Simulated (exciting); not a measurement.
# BiTe: 7 runs along one coordinate

System: BiTe (Fm-3m, 2 atoms in the cell).
Method: Kohn-Sham DFT of a periodic cell, PBEsol, all-electron LAPW+lo, shipped species files, no spin polarisation (exciting sodium).

The 7 runs differ only in the geometry, by an even scaling of the cell at fixed fractional positions. The structure derives from an entry of the Crystallography Open Database.

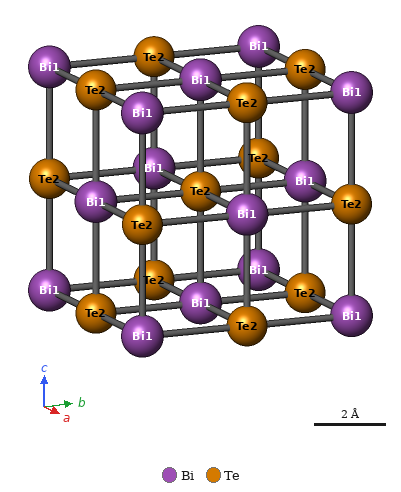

Figure 1. The structure of run 4 (ball-and-stick view of the cell 4 times as large as that of the calculation, set on its symmetry axes, seen slightly off an axis; atoms are numbered from 1 in the order of the input). An atom can appear more than once, as a periodic image.

**Input of run 4**
```
<input>
  <title>BiTe</title>
  <structure speciespath="./" tshift="false">
    <crystal scale="1">
      <basevect>0.000000000000 6.113264013164 6.113264013164</basevect>
      <basevect>6.113264013164 0.000000000000 6.113264013164</basevect>
      <basevect>6.113264013164 6.113264013164 0.000000000000</basevect>
    </crystal>
    <species speciesfile="Bi.xml" rmt="2.3">
      <atom coord="0.000000000000 0.000000000000 0.000000000000"/>
    </species>
    <species speciesfile="Te.xml" rmt="2.3">
      <atom coord="0.500000000000 0.500000000000 0.500000000000"/>
    </species>
  </structure>
  <groundstate do="fromscratch" ngridk="7 7 7" rgkmax="9" gmaxvr="14" lmaxapw="10" lmaxmat="10" lmaxvr="8" xctype="GGA_PBE_SOL" stype="Fermi Dirac" swidth="0.00183747" nempty="10" ValenceRelativity="iora*" epsengy="1e-05" epspot="1e-05" maxscl="60" tforce="true" outputlevel="normal"/>
</input>
```

Command:
```bash
OMP_NUM_THREADS=1 exciting_smp
```

Run 3 has the same physical settings and fractional positions; its lattice vectors (Å) are:
```
   0.000000    3.213288    3.213288
   3.213288    0.000000    3.213288
   3.213288    3.213288    0.000000
```

**Results, with one run withheld**

| run | volume per atom (Å³) | free energy per atom, from the lowest run given (meV) |
| --- | --- | --- |
| 1 | 31.824 | 4.86 |
| 2 | 32.501 | 0.00 |
| 3 | 33.178 | ? |
| 4 | 33.855 | 5.03 |
| 5 | 34.532 | 13.92 |
| 6 | 35.209 | 25.64 |
| 7 | 35.886 | 41.03 |

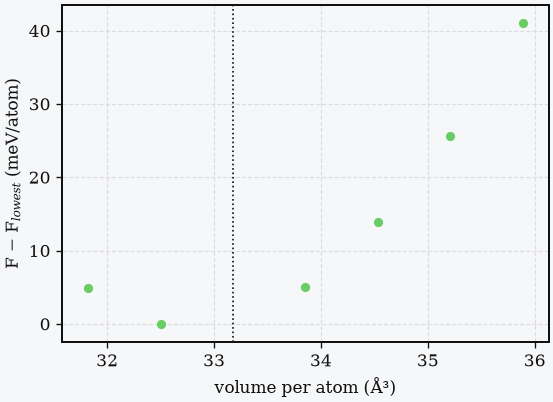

Figure 2. Free energy per atom of the runs given; the dotted line marks run 3.

What should run 3 give?

A cubic polynomial in V^(−2/3) (the Birch–Murnaghan form), fitted to the 6 runs given, misses them by at most 0.20 meV per atom. With x = V^(−2/3) − 0.09544 Å⁻², it reads F = 5.6924 − 5624.8 x + 1.2732e+06 x² + 8.8044e+06 x³ (meV per atom). At run 3 it gives 0.32 meV per atom, and the run itself gives 0.93. The fit has its minimum at 32.796 Å³ per atom, where V d²F/dV² gives 55 GPa: the bulk modulus at this level, since symmetry fixes the shape and the positions. The miss comes from the order of the polynomial or from scatter in that run; these data can't tell which.

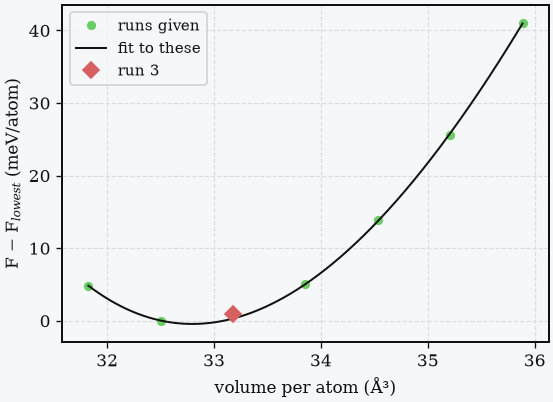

Figure 3. The fit and the withheld run.

**Some lines of the output (run 3)**
```
[...]
 Absolute change in total energy   (target) :  0.715733E-03  ( 0.100000E-04)
 Total energy                               :    -28369.86496464
 Fermi energy                               :         0.24156700
 DOS at Fermi energy (states/Ha/cell)       :        80.43976922
 Absolute change in total energy   (target) :  0.349703E-03  ( 0.100000E-04)
 Total energy                               :    -28369.86497352
 DOS at Fermi energy (states/Ha/cell)       :        80.43976445
 Absolute change in total energy   (target) :  0.888206E-05  ( 0.100000E-04)
 Total energy                               :    -28369.86497305
 DOS at Fermi energy (states/Ha/cell)       :        80.43976623
 Absolute change in total energy   (target) :  0.472588E-06  ( 0.100000E-04)
 Total energy                               :    -28369.86497523
 Fermi energy                               :         0.24156699
 DOS at Fermi energy (states/Ha/cell)       :        80.43976609
```

Notes: Spin–orbit coupling is left out, which matters for Bi.

Wall time of the runs with 2 atoms in the input: PBEsol single point, 97 s; PBEsol equation of state (6 runs), 91 s to 1.9 min each. They ran on one thread of Arm Neoverse V2. The times give a sense of scale, and aren't a controlled comparison. The hosts were shared, so the times are rough.
